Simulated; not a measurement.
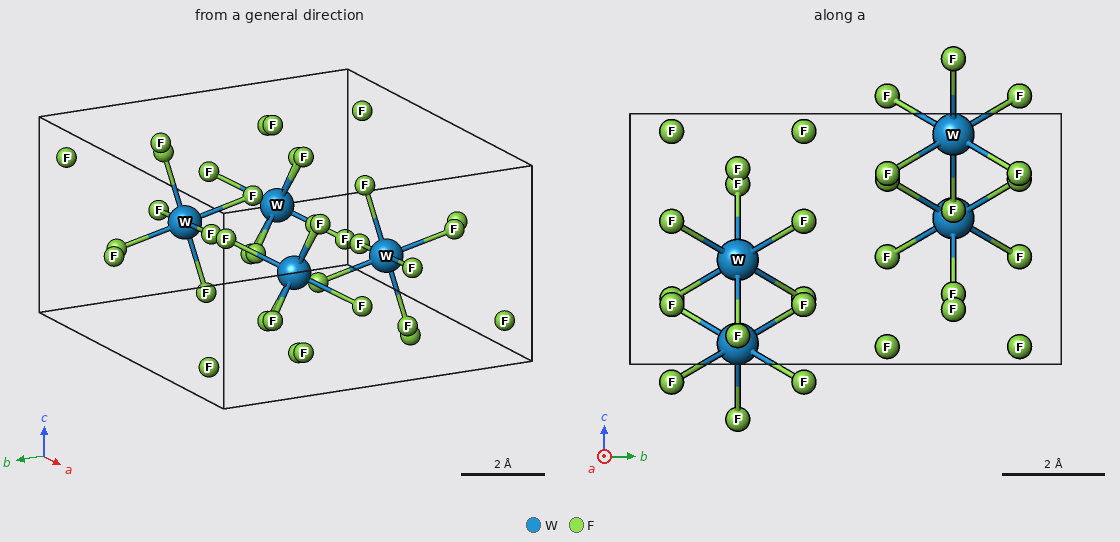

Ball-and-stick representation of a periodic structure, projected from a general direction and along the a axis. The parallelepiped is the conventional unit cell. A few atoms beyond the faces are included.

Treated as bonds: F–W up to 2.33 Å (cut-off distances).

The composition is WF₆.

Q: Give the coordination environment of W.

A: Six F in an octahedral arrangement at about 1.8 Å.

Q: What lies around F?

A: One W at about 1.8 Å.

Q: Is the bonded network molecular, chain-like, layered or three-dimensional?

A: The bonds build separate WF6 groups.

The initial geometry was a structure listed in the Materials Project. The atoms were relaxed in a fixed cell with DFT, PBE, plane-wave PAW, scalar-relativistic.

The run behind this (28 atoms in its input) took 39 s on 4 threads of Intel Xeon Platinum 8259CL (Skylake/Cascade Lake), with a peak memory of 1.6 GiB. The host was shared with other jobs. The program was a development build.
